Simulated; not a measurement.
## Single-point calculation of Ti3O5 (part 2 of 2)

Ti3O5 (Cc, 16 atoms in the cell); DFT r2SCAN, scalar-relativistic, plane waves, PAW, spin-polarised; cutoff 500 eV, 4×4×4 k-mesh, Gaussian smearing of 0.1 eV, collinear spins. The structure derives from a Materials Project entry.

Geometry of the input (Å; fractional positions):
```
5.0462  0.0000  0.0000
2.5229  5.0947  0.0000
0.0001  2.7347  6.6615
Ti 0.8795  0.2591  0.7790
Ti 0.8615  0.2590  0.2790
Ti 0.1423  0.7433  0.7178
Ti 0.1143  0.7433  0.2178
Ti 0.4990  0.9972  0.5041
Ti 0.5037  0.9973  0.0041
O  0.4712  0.3787  0.8450
O  0.6890  0.0012  0.2509
O  0.2377  0.8395  0.4406
O  0.9229  0.8395  0.9406
O  0.5292  0.6224  0.1548
O  0.7628  0.1586  0.5578
O  0.3097  0.0012  0.7509
O  0.8485  0.6224  0.6548
O  0.0785  0.1587  0.0577
O  0.1501  0.3786  0.3450
```

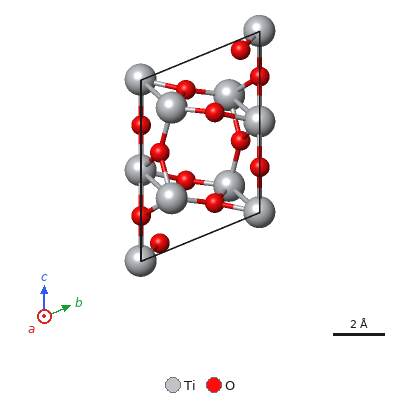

*The structure as given in the input (ball-and-stick view of the cell of the calculation, along the a axis). An atom can appear more than once, as a periodic image.*

**Output, continued**
```
SCF iter   1: F=-20736.095610 eV  HF=-20735.961436 eV  |F-HF|=1.34e-1  |Δ(HF+E_count)|=         —  Δρ=3.89e-2 (↑3.89e-2 ↓3.89e-2)  dr2=5.39e0  dr2_τ=3.32e-1  dr2_m=1.20e0  M=-0.002 μB ∫|m|=3.463 μB  β_m=0.30  ethr=3.10e-3  ⟨swp⟩=5.2  Hψ=23564  notcnv=0
preconditioner: auto → Kerker (q_TF=auto, 2.612 Å⁻¹)  [metal: Δε(μ)=0.010 eV  Ē_g=10.695 eV  σ=0.100 eV  W_gap=0.06  n_scr=48 (ndim 8)  ℏωp=26.0 eV  f_vac=0.000  D(μ)=8.76/eV (n_scr^D=78)]
spin=Collinear: Kerker preconditioning applied to the charge; magnetization (m = ρ↑ − ρ↓) channel mixes plain (no charge-response kernel on spin).
SCF iter   2: F=-20736.841579 eV  HF=-20736.926751 eV  |F-HF|=8.52e-2  |Δ(HF+E_count)|=   9.65e-1  Δρ=2.93e-2 (↑2.93e-2 ↓2.93e-2)  dr2=3.31e0  dr2_τ=4.64e-2  dr2_m=6.41e-1  M=-0.000 μB ∫|m|=3.403 μB  β_m=0.30  ethr=3.10e-3  ⟨swp⟩=2.0  Hψ=7982  notcnv=0  defer=596  κ⁻¹=1.0e0(r=1)
SCF iter   3: F=-20737.341362 eV  HF=-20737.448304 eV  |F-HF|=1.07e-1  |Δ(HF+E_count)|=   5.22e-1  Δρ=1.91e-2 (↑1.91e-2 ↓1.91e-2)  dr2=1.09e0  dr2_τ=2.51e-2  dr2_m=3.68e-1  M=-0.002 μB ∫|m|=3.302 μB  β_m=0.30  ethr=2.51e-3  ⟨swp⟩=3.0  Hψ=9554  notcnv=0  defer=596  κ⁻¹=1.8e-1(r=2)
SCF iter   4: F=-20737.565343 eV  HF=-20737.573461 eV  |F-HF|=8.12e-3  |Δ(HF+E_count)|=   1.25e-1  Δρ=1.36e-2 (↑1.36e-2 ↓1.36e-2)  dr2=4.29e-1  dr2_τ=9.53e-3  dr2_m=2.18e-1  M=-0.001 μB ∫|m|=3.188 μB  β_m=0.30  ethr=8.25e-4  ⟨swp⟩=2.0  Hψ=6519  notcnv=0  defer=596  κ⁻¹=4.2e-2(r=3)
SCF iter   5: F=-20737.671965 eV  HF=-20737.607757 eV  |F-HF|=6.42e-2  |Δ(HF+E_count)|=   3.43e-2  Δρ=9.99e-3 (↑9.98e-3 ↓9.99e-3)  dr2=1.09e-1  dr2_τ=5.62e-3  dr2_m=1.34e-1  M=-0.001 μB ∫|m|=3.090 μB  β_m=0.30  ethr=3.25e-4  ⟨swp⟩=2.0  Hψ=8728  notcnv=0  defer=596  κ⁻¹=2.4e-3(r=4)
SCF iter   6: F=-20737.696832 eV  HF=-20737.652342 eV  |F-HF|=4.45e-2  |Δ(HF+E_count)|=   4.46e-2  Δρ=7.49e-3 (↑7.49e-3 ↓7.48e-3)  dr2=5.16e-2  dr2_τ=2.48e-3  dr2_m=7.59e-2  M=-0.001 μB ∫|m|=3.049 μB  β_m=0.30  ethr=8.27e-5  ⟨swp⟩=3.0  Hψ=12100  notcnv=0  defer=622  κ⁻¹=1.5e-3(r=5)
SCF iter   7: F=-20737.714519 eV  HF=-20737.686043 eV  |F-HF|=2.85e-2  |Δ(HF+E_count)|=   3.37e-2  Δρ=5.48e-3 (↑5.48e-3 ↓5.48e-3)  dr2=1.01e-2  dr2_τ=1.24e-3  dr2_m=4.37e-2  M=-0.001 μB ∫|m|=3.013 μB  β_m=0.30  ethr=3.91e-5  ⟨swp⟩=2.1  Hψ=9023  notcnv=0  defer=622  κ⁻¹=6.0e-4(r=6)
SCF iter   8: F=-20737.721323 eV  HF=-20737.702909 eV  |F-HF|=1.84e-2  |Δ(HF+E_count)|=   1.69e-2  Δρ=4.16e-3 (↑4.16e-3 ↓4.16e-3)  dr2=3.17e-3  dr2_τ=6.07e-4  dr2_m=2.64e-2  M=-0.001 μB ∫|m|=2.987 μB  β_m=0.30  ethr=7.66e-6  ⟨swp⟩=2.0  Hψ=10157  notcnv=0  defer=622
Mixer restart at iter 8: flushing history
spin-set hold released at iteration 8 (site moments contracting): the magnetisation degrees of freedom join the quasi-Newton model from the next iteration; the mixer history was flushed
SCF iter   9: F=-20737.725577 eV  HF=-20737.713382 eV  |F-HF|=1.22e-2  |Δ(HF+E_count)|=   1.05e-2  Δρ=3.23e-3 (↑3.23e-3 ↓3.23e-3)  dr2=2.02e-3  dr2_τ=3.37e-4  dr2_m=1.58e-2  M=-0.001 μB ∫|m|=2.968 μB  β_m=0.30  ethr=2.40e-6  ⟨swp⟩=2.0  Hψ=10465  notcnv=0  defer=622  κ⁻¹=1.0e0(r=1)
SCF iter  10: F=-20737.732367 eV  HF=-20737.731214 eV  |F-HF|=1.15e-3  |Δ(HF+E_count)|=   1.78e-2  Δρ=1.22e-3 (↑1.22e-3 ↓1.21e-3)  dr2=2.18e-3  dr2_τ=5.21e-5  dr2_m=1.58e-3  M=-0.001 μB ∫|m|=2.925 μB  β_m=0.30  ethr=1.53e-6  ⟨swp⟩=2.0  Hψ=10816  notcnv=0  defer=622  κ⁻¹=3.9e-2(r=2)
SCF iter  11: F=-20737.733544 eV  HF=-20737.732778 eV  |F-HF|=7.66e-4  |Δ(HF+E_count)|=   1.56e-3  Δρ=1.04e-3 (↑1.04e-3 ↓1.03e-3)  dr2=1.63e-3  dr2_τ=2.66e-5  dr2_m=1.05e-3  M=-0.001 μB ∫|m|=2.921 μB  β_m=0.38  ethr=1.53e-6  ⟨swp⟩=2.0  Hψ=10218  notcnv=0  defer=622  κ⁻¹=3.2e-3(r=3)
SCF iter  12: F=-20737.735665 eV  HF=-20737.735512 eV  |F-HF|=1.53e-4  |Δ(HF+E_count)|=   2.73e-3  Δρ=3.82e-4 (↑3.82e-4 ↓3.81e-4)  dr2=2.96e-4  dr2_τ=4.35e-6  dr2_m=1.30e-4  M=-0.001 μB ∫|m|=2.935 μB  β_m=0.89  ethr=1.24e-6  ⟨swp⟩=2.0  Hψ=10573  notcnv=0  defer=622  κ⁻¹=6.7e-4(r=4)
SCF iter  13: F=-20737.735909 eV  HF=-20737.735995 eV  |F-HF|=8.60e-5  |Δ(HF+E_count)|=   4.83e-4  Δρ=2.52e-4 (↑2.52e-4 ↓2.51e-4)  dr2=3.03e-4  dr2_τ=3.41e-6  dr2_m=3.47e-5  M=-0.001 μB ∫|m|=2.949 μB  β_m=1.20  ethr=2.24e-7  ⟨swp⟩=2.0  Hψ=10718  notcnv=0  defer=624  κ⁻¹=6.6e-4(r=5)
SCF iter  14: F=-20737.736074 eV  HF=-20737.736080 eV  |F-HF|=5.43e-6  |Δ(HF+E_count)|=   8.48e-5  Δρ=1.64e-4 (↑1.63e-4 ↓1.64e-4)  dr2=1.34e-4  dr2_τ=1.29e-6  dr2_m=5.85e-6  M=-0.001 μB ∫|m|=2.959 μB  β_m=1.20  ethr=2.24e-7  ⟨swp⟩=2.0  Hψ=10568  notcnv=0  defer=624  κ⁻¹=4.0e-4(r=6)
SCF iter  15: F=-20737.736132 eV  HF=-20737.736116 eV  |F-HF|=1.59e-5  |Δ(HF+E_count)|=   3.69e-5  Δρ=1.03e-4 (↑1.03e-4 ↓1.03e-4)  dr2=4.66e-5  dr2_τ=3.55e-7  dr2_m=3.34e-7  M=-0.001 μB ∫|m|=2.962 μB  β_m=1.20  ethr=1.02e-7  ⟨swp⟩=2.0  Hψ=10040  notcnv=0  defer=624  κ⁻¹=2.7e-4(r=7)
SCF iter  16: F=-20737.736110 eV  HF=-20737.736107 eV  |F-HF|=3.01e-6  |Δ(HF+E_count)|=   9.58e-6  Δρ=4.08e-5 (↑3.95e-5 ↓4.08e-5)  dr2=9.12e-6  dr2_τ=1.14e-7  dr2_m=2.76e-7  M=-0.001 μB ∫|m|=2.967 μB  β_m=1.20  ethr=3.53e-8  ⟨swp⟩=2.0  Hψ=10822  notcnv=0  defer=624  κ⁻¹=7.7e-5(r=8)
SCF iter  17: F=-20737.736112 eV  HF=-20737.736110 eV  |F-HF|=2.71e-6  |Δ(HF+E_count)|=   2.96e-6  Δρ=2.61e-5 (↑2.60e-5 ↓2.61e-5)  dr2=2.91e-6  dr2_τ=6.07e-8  dr2_m=8.44e-8  M=-0.001 μB ∫|m|=2.967 μB  β_m=1.20  ethr=6.91e-9  ⟨swp⟩=2.0  Hψ=10037  notcnv=0  defer=624  κ⁻¹=6.1e-5(r=8)
SCF iter  18: F=-20737.736113 eV  HF=-20737.736112 eV  |F-HF|=9.76e-7  |Δ(HF+E_count)|=   2.71e-6  Δρ=1.58e-5 (↑1.54e-5 ↓1.58e-5)  dr2=1.24e-6  dr2_τ=2.15e-8  dr2_m=1.30e-8  M=-0.001 μB ∫|m|=2.966 μB  β_m=1.20  ethr=2.20e-9  ⟨swp⟩=2.0  Hψ=10187  notcnv=0  defer=624  κ⁻¹=1.5e-4(r=8)
SCF iter  19: F=-20737.736114 eV  HF=-20737.736114 eV  |F-HF|=1.85e-7  |Δ(HF+E_count)|=   1.15e-6  Δρ=7.83e-6 (↑7.83e-6 ↓7.30e-6)  dr2=3.06e-7  dr2_τ=3.78e-9  dr2_m=1.20e-8  M=-0.001 μB ∫|m|=2.965 μB  β_m=1.20  ethr=9.36e-10  ⟨swp⟩=2.0  Hψ=10022  notcnv=0  defer=618  κ⁻¹=3.5e-5(r=8)
SCF iter  20: F=-20737.736114 eV  HF=-20737.736114 eV  |F-HF|=5.96e-8  |Δ(HF+E_count)|=   2.06e-7  Δρ=4.37e-6 (↑4.16e-6 ↓4.37e-6)  dr2=8.79e-8  dr2_τ=1.48e-9  dr2_m=1.94e-9  M=-0.001 μB ∫|m|=2.965 μB  ethr=7.58e-11  ⟨swp⟩=8.9  Hψ=27791  notcnv=0
SCF 1 converged in 20 iterations: F = -20737.736114 eV  dr2 = 8.79e-8
  greatest PAW one-centre occupation: 1.001 electrons in one spin orbital (limit 2), on the Ti atom at site 0 (counted from 0), in its partial waves of l = 1
this state was not tested for a lower state beside it, because the mixer in use, unlike msr1, does not test its closes by its own steps (another_mixer; see scf.mixing.algorithm and scf.lower_state_search)
SCF converged after 20 iterations
Magnetization: -0.0009 μB (65.9995 up, 66.0005 down)
Absolute magnetization: 2.9598 μB (∫|ρ↑−ρ↓|, with the PAW one-centre terms)
Spin contamination: 1.2735 ħ² per cell (⟨S²⟩ above its minimum at these occupations)
Per-site moments (μB) at R_I (Å): [(0.3347999851969014, 0.7768586507086825), (-0.3339902579276517, 0.7768985140718513), (0.305363865902368, 0.7765849745801061), (-0.3066103249625452, 0.7767533496423916), (0.3070347942051747, 0.8166710122994032), (-0.30731868819259944, 0.8166497009026689), (-0.019449798299962292, 0.7765849745801061), (0.0034921360330069464, 0.8329864867017622), (0.0006513791653588784, 0.825490572002799), (-0.0006198355884499967, 0.8255641534991257), (0.017085596094431534, 0.7768985140718513), (-0.0049283216099181, 0.8326338043474437), (-0.0034671064772342367, 0.8329188820097998), (-0.01709580825601903, 0.7768586507086825), (0.004938087025318358, 0.8325848934426853), (0.019489252707553483, 0.7767533496423916)]
Free energy (F): -20737.736114 eV
Harris-Foulkes:  -20737.736114 eV  (|F-HF|=5.96e-8)
Internal energy: -20737.713992 eV  (E = F + TS)
E sigma→0 (E₀):  -20737.725053 eV
Entropy (-TS):   -0.022122 eV (-1.383 meV/atom)
Fermi energy:    12.320570 eV
--- Per-component energies (eV) ---
  E_band       = -1200.719951
  E_kinetic    = 3406.605909
  E_local      = -8725.512094  (includes V_loc(G=0)·N_el)
  E_nonlocal   = 502.432872
  E_hartree    = 3397.606142
  E_xc         = -1300.524591
  E_vxc        = -1865.657759  (∫ρ·V_xc dr)
  E_paw        = -7933.067157  (= ΣΔE_a)
  E_vpaw       = -1436.582652  (= ΣTr[D̂ρ^β])
  E_aug_tail   = 0.010487  (compensation charges beyond the density's cutoff)
  E_vtau       = 122.773770  (kinetic-family band-sum trace: ∫τ·v_τ [+ j·A + Jᵃ·Aᵃ] dr)
  E_ewald      = -10083.425409
  E_core_change = -1.840152  (= ΣΔE_core)
  E_smearing   = -0.022122  (= −TS)
  E_closure    = 0.000000  (closes the sum)
  Σ components = -20737.736114   (vs F -20737.736114, Δ=0.00e0)
--- Forces (eV/Å), atoms counted from 1 ---
  atom   1  Ti     0.01739636     0.07682363    -0.01218197
  atom   2  Ti    -0.01923765     0.07762472    -0.01073084
  atom   3  Ti     0.02950579    -0.06499654    -0.00361730
  atom   4  Ti    -0.02970980    -0.06588320    -0.00152107
  atom   5  Ti    -0.00452480    -0.00879453     0.01429039
  atom   6  Ti     0.00611541    -0.00905969     0.01894056
  atom   7  O     -0.01236359     0.03011691    -0.04533970
  atom   8  O      0.05646749    -0.01133734     0.00169633
  atom   9  O     -0.00671685     0.04343104     0.01655011
  atom  10  O      0.00598064     0.04371859     0.02035726
  atom  11  O      0.01572145    -0.01671503     0.02791114
  atom  12  O      0.00334276    -0.04933746    -0.00713154
  atom  13  O     -0.05530405    -0.01190386     0.00029920
  atom  14  O     -0.01615219    -0.01518793     0.02771275
  atom  15  O     -0.00421759    -0.04882569    -0.00202646
  atom  16  O      0.01372842     0.03057800    -0.04531544
  max |Σ_I F_I| component: 2.52e-4 eV/Å
--- Stress (GPa, compression-positive) ---
       -1.191781       0.001675      -0.001437
        0.001675      -1.230415       0.195106
       -0.001437       0.195128      -1.082752
  P = ⅓ Tr σ = -1.1683 GPa (-11.683 kbar)
--- Band table (eV; the first three rows and the last of 72) ---
  k-point 0 ↑: bands = ["-49.0138", "-48.9680", "-48.8778", "-48.5096", "-48.4314", "-48.3062", "-24.4466", "-24.3827", "-24.2999", "-24.2335", "-24.2254", "-24.1886", "-24.1392", "-24.1178", "-24.0673", "-24.0177", "-23.9853", "-23.8586", "-23.6945", "-23.5756", "-23.4850", "-23.4467", "-23.3879", "-23.3231", "-9.9222", "-8.8743", "-8.8558", "-8.7257", "-8.6295", "-8.5875", "-8.4900", "-8.3937", "-8.2513", "-8.2266", "3.9722", "4.2593", "4.6308", "4.7444", "4.8690", "4.9334", "5.0255", "5.1609", "5.1991", "5.2434", "5.3968", "5.5695", "5.7854", "5.8856", "5.9266", "5.9687", "6.4359", "6.6511", "6.7485", "6.8468", "6.9782", "7.0830", "7.1796", "7.2404", "7.3158", "8.0051", "8.1832", "8.2669", "8.2941", "8.3249", "11.8748", "12.2430", "12.4142", "12.5656", "12.6735", "12.8265", "12.9568", "13.1229", "13.1935", "13.2952", "13.3775", "13.4124", "13.5383", "13.6704", "13.8572", "14.0644", "14.3730", "14.5975", "14.9267", "15.1747", "15.2287"]
  k-point 1 ↑: bands = ["-49.0138", "-48.9680", "-48.8778", "-48.5096", "-48.4314", "-48.3062", "-24.4464", "-24.3826", "-24.3007", "-24.2341", "-24.2193", "-24.1860", "-24.1409", "-24.1187", "-24.0650", "-24.0197", "-23.9842", "-23.8609", "-23.6953", "-23.5775", "-23.4855", "-23.4472", "-23.3877", "-23.3248", "-9.8149", "-9.1481", "-8.8318", "-8.6906", "-8.5652", "-8.5200", "-8.4701", "-8.4006", "-8.2812", "-8.2387", "4.0223", "4.3059", "4.5839", "4.7480", "4.7708", "4.9436", "4.9843", "5.0176", "5.1285", "5.4320", "5.4644", "5.5656", "5.8074", "5.8662", "5.9861", "6.0871", "6.4448", "6.5517", "6.6417", "6.8469", "6.9090", "7.1989", "7.3734", "7.4040", "7.5105", "7.8471", "7.9367", "8.1652", "8.2133", "8.2618", "11.8882", "12.2229", "12.3830", "12.6324", "12.7244", "12.7955", "12.9363", "13.0578", "13.1816", "13.2226", "13.3791", "13.5165", "13.6334", "13.6512", "13.8669", "14.0371", "14.3511", "14.5024", "15.0150", "15.1179", "15.2406"]
  k-point 2 ↑: bands = ["-49.0137", "-48.9680", "-48.8778", "-48.5096", "-48.4314", "-48.3062", "-24.4462", "-24.3824", "-24.3014", "-24.2339", "-24.2138", "-24.1833", "-24.1430", "-24.1193", "-24.0629", "-24.0217", "-23.9831", "-23.8633", "-23.6962", "-23.5795", "-23.4859", "-23.4476", "-23.3875", "-23.3265", "-9.5292", "-9.5236", "-8.7468", "-8.7416", "-8.5295", "-8.5221", "-8.4066", "-8.4027", "-8.2860", "-8.2776", "4.2502", "4.2809", "4.5112", "4.5167", "4.8487", "4.8669", "4.8791", "4.9157", "5.2411", "5.2786", "5.6614", "5.6697", "5.8336", "5.8580", "6.1773", "6.2117", "6.4655", "6.4703", "6.7484", "6.7664", "6.9417", "6.9508", "7.5360", "7.5552", "7.6973", "7.7275", "7.8252", "7.8287", "8.1996", "8.2117", "11.8836", "12.1935", "12.3877", "12.6642", "12.7154", "12.7999", "12.9179", "13.0503", "13.1535", "13.2315", "13.4138", "13.5446", "13.6220", "13.7316", "13.9244", "14.0099", "14.2274", "14.4225", "15.0600", "15.1775", "15.2291"]
  k-point 35 ↓: bands = ["-49.0048", "-48.9745", "-48.8801", "-48.5067", "-48.4374", "-48.3049", "-24.4322", "-24.3939", "-24.3095", "-24.2461", "-24.1941", "-24.1712", "-24.1437", "-24.1240", "-24.0702", "-23.9992", "-23.9835", "-23.8999", "-23.6870", "-23.5955", "-23.4818", "-23.4536", "-23.3824", "-23.3216", "-9.1290", "-9.1003", "-8.8643", "-8.8380", "-8.7330", "-8.6312", "-8.5435", "-8.4664", "-8.3547", "-8.3436", "4.2725", "4.3000", "4.3857", "4.4505", "4.8539", "4.9739", "5.0110", "5.1455", "5.3565", "5.4472", "5.5030", "5.7629", "5.9191", "5.9935", "6.0324", "6.1876", "6.3437", "6.5436", "6.7271", "6.8414", "6.9905", "7.0230", "7.0750", "7.3605", "7.4747", "7.6924", "7.7445", "7.9001", "8.0796", "8.1496", "11.5133", "12.1654", "12.4585", "12.7087", "12.8401", "12.9065", "12.9660", "13.1269", "13.1470", "13.3288", "13.4769", "13.5442", "13.6501", "13.7392", "13.7579", "14.0589", "14.3652", "14.5518", "14.9782", "15.1650", "15.3464"]
--- Löwdin populations: 16 sites ---
  site symbol       q [e]    m [muB]
     0     Ti     10.6996     0.5026
     1     Ti     10.6995    -0.5014
     2     Ti     10.6995     0.4677
     3     Ti     10.6997    -0.4695
     4     Ti     10.6984     0.4408
     5     Ti     10.6984    -0.4413
     6      O      6.7116    -0.0251
     7      O      6.7505     0.0067
     8      O      6.7485    -0.0023
     9      O      6.7486     0.0024
    10      O      6.7126     0.0229
    11      O      6.7521    -0.0067
    12      O      6.7504    -0.0067
    13      O      6.7126    -0.0229
    14      O      6.7520     0.0067
    15      O      6.7117     0.0252
  spilling = 0.003442 (of n_electrons = 132.000000)
```

**File populations.tsv**
```
# site	symbol	l	j	q_up	q_dn
# orbitals = lowdin
# n_electrons = 132.000000
# spilling = 0.003442
0	Ti	0_3S	-	0.964648	0.964910
0	Ti	0_4S	-	0.212789	0.209752
0	Ti	1_3P	-	2.993719	2.993699
0	Ti	2_3D	-	1.429947	0.930158
1	Ti	0_3S	-	0.964908	0.964647
1	Ti	0_4S	-	0.209773	0.212804
1	Ti	1_3P	-	2.993699	2.993720
1	Ti	2_3D	-	0.930656	1.429248
2	Ti	0_3S	-	0.964237	0.964334
2	Ti	0_4S	-	0.213208	0.210380
2	Ti	1_3P	-	2.993791	2.993715
2	Ti	2_3D	-	1.412383	0.947491
3	Ti	0_3S	-	0.964347	0.964250
3	Ti	0_4S	-	0.210365	0.213207
3	Ti	1_3P	-	2.993721	2.993796
3	Ti	2_3D	-	0.946678	1.413347
4	Ti	0_3S	-	0.964527	0.964703
4	Ti	0_4S	-	0.218928	0.216088
4	Ti	1_3P	-	2.994769	2.994770
4	Ti	2_3D	-	1.391373	0.953219
5	Ti	0_3S	-	0.964699	0.964524
5	Ti	0_4S	-	0.216090	0.218935
5	Ti	1_3P	-	2.994769	2.994768
5	Ti	2_3D	-	0.953026	1.391635
6	O	0_2S	-	0.876320	0.876754
6	O	1_2P	-	2.466943	2.491609
7	O	0_2S	-	0.875573	0.875667
7	O	1_2P	-	2.503059	2.496229
8	O	0_2S	-	0.877235	0.877988
8	O	1_2P	-	2.495841	2.497432
9	O	0_2S	-	0.877985	0.877233
9	O	1_2P	-	2.497489	2.495856
10	O	0_2S	-	0.876345	0.875585
10	O	1_2P	-	2.491433	2.469263
11	O	0_2S	-	0.877246	0.877947
11	O	1_2P	-	2.495443	2.501418
12	O	0_2S	-	0.875629	0.875538
12	O	1_2P	-	2.496218	2.503022
13	O	0_2S	-	0.875570	0.876335
13	O	1_2P	-	2.469266	2.491432
14	O	0_2S	-	0.877923	0.877226
14	O	1_2P	-	2.501390	2.495416
15	O	0_2S	-	0.876772	0.876337
15	O	1_2P	-	2.491646	2.466926
```

**Summary**

- outcome: converged
- space group (tolerance 0.01 Å): Cc (9)
- electrons treated: 132
- free energy: −20737.7361 eV
- Fermi energy: 12.321 eV
- gap on the k-point mesh: none (metallic)
- net moment of the cell: 0.00 μB
- integrated absolute moment: 2.96 μB
- pressure: −1.17 GPa
- largest force (length of the vector): 0.081 eV/Å
- hardware: 4 threads of Oxide Virtual Turin-like (Zen 5), 32 GiB of memory available, shared host
- wall time: 87 s (CPU time 5.2 min)
- peak memory: 1.7 GiB

**Notes**

The electronic state found may not be the lowest one. Warnings of the run: no lower state was ruled out.
